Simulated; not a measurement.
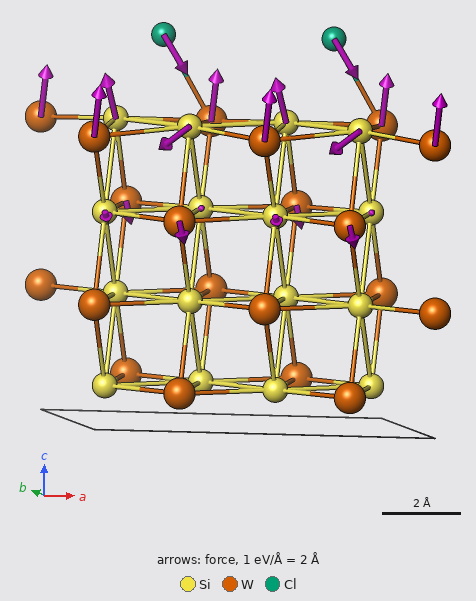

Starting geometry of a slab of composition Si$_{8}$W$_{4}$Cl (cut from the I4/mmm phase) with the computed forces as purple arrows. A ball-and-stick model of the 2 × 1 repeat of the cell, outlined in the plane, without the vacuum, seen slightly off an axis.

Case: Cl put at a bridge Si-W site. The slab is the (1 1 0) face of Si2W with Cl on it. 6 atoms are held fixed.

These are results of DFT PBEsol, scalar-relativistic, plane waves, PAW, not measurements. (plane-wave cutoff 420 eV; k-point mesh 7 × 7 × 1; occupations gaussian; smearing width 0.1 eV; no spin polarisation; dipole correction; atoms relaxed in a fixed cell; force threshold 0.03 eV/Å; at most 70 steps)

> Is this structure relaxed? If not, where do the atoms go?

It isn't relaxed: the largest force vector, on a W atom, is 0.77 eV/Å. The final displacements follow the starting forces only in part (cosine between the two patterns 0.69). After 4 accepted moves (5 points after the start) the energy has fallen by 0.143 eV per cell of the calculation. Largest force component: 0.72 eV/Å at the start, 0.024 eV/Å at the end. 1 step only repeated the SCF at the same geometry. The Cl atom moves most: 0.20 Å within the plane. By element the largest moves are Cl 0.20 Å, Si 0.15 Å, W 0.05 Å. The cell stays as it was. Near-neighbour distances that change, for instance: Cl–W 2.647 → 2.497 Å, Si–W 2.657 → 2.805 Å, Si–Si 2.657 → 2.745 Å, Si–W 2.657 → 2.581 Å.

Limits of the set-up: the cell has an odd number of electrons but was run without spin polarisation; the periodic images lie only 4.5 Å apart, so the values are limited by the cell's size.

Run time: the PBEsol relaxation behind this (13 atoms in its input) took 3.8 min on one thread of Intel Xeon 6975P-C (Granite Rapids), with a peak memory of 0.96 GiB. Command: `dft run input.yaml --threads 1 --pin off --max-ram 2560MiB --backend cpu --events-out ev --progress --plain --runs-dir out`. The host was shared, and the program was a development build.
